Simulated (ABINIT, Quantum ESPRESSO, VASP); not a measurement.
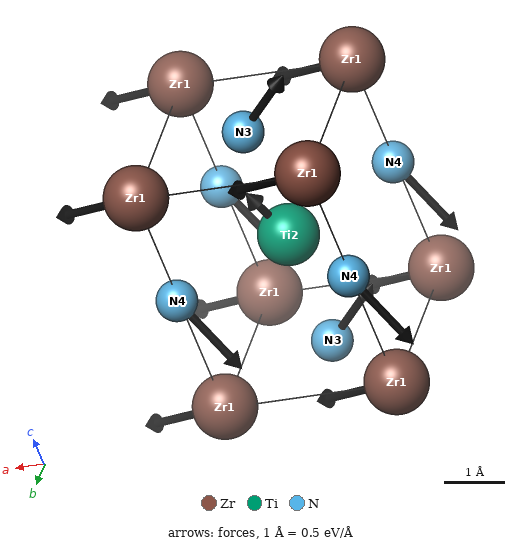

ZrTiN₂ (4 atoms) with its atoms moved off their places at random, by some hundredths of an ångström. The arrows are the forces from VASP (PBE potentials, release 64 Zr_sv, Ti_sv, N). The parent cell is a structure listed in the Materials Project. It needn't be the stable form of this composition.

```
Zr Ti N
1.0
     3.15874    0.00000    0.00000
     0.00000    3.15874    0.00000
     0.00000    0.00000    4.45966
Zr Ti N
1 1 2
Direct
  0.99415 0.00377 0.00921
  0.50149 0.49707 0.49908
  0.50685 0.50231 0.99477
  0.01507 0.99389 0.51393
```

The same cell was run in three programs or potential sets. Alike in all runs: functional PBE; k mesh 8 × 8 × 6 on the run's cell of 4 atoms; occupations fermi-dirac, width 0.05 eV; no spin polarisation; no spin-orbit coupling. The table gives the size of the force on each atom, with the net force on the cell removed.

| program | force on Zr1 (eV/Å) | force on Ti2 (eV/Å) | force on N3 (eV/Å) | force on N4 (eV/Å) |
| --- | --- | --- | --- | --- |
| VASP (PBE potentials, release 64 Zr_sv, Ti_sv, N) | 0.696 | 0.332 | 0.582 | 0.628 |
| ABINIT (JTH PAW PBE v2.0) | ? | ? | ? | ? |
| Quantum ESPRESSO (SSSP 1.3 efficiency) | 0.693 | 0.334 | 0.578 | 0.625 |

> What does ABINIT (JTH PAW PBE v2.0) give?

0.694 eV/Å on Zr1, 0.334 eV/Å on Ti2, 0.577 eV/Å on N3 and 0.629 eV/Å on N4. The medians of the other rows are 0.695, 0.333, 0.580, 0.626 eV/Å.

> How well do the programs agree?

The force on Zr1, the largest, spans 0.693 to 0.696 eV/Å. Against the median force vectors, the rows deviate by 0.003 eV/Å rms as a rule and by 0.004 eV/Å at most. With one functional throughout, the spread comes from potentials, basis sets and numerical settings. Deviations count direction as well as size.

Wall time with 4 atoms in the input: PBE single point in Quantum ESPRESSO, 2.9 min on one thread of Arm Neoverse V2. Time covers all that its run computed. The hosts were shared, so the times are rough. The version of Quantum ESPRESSO was 7.5.
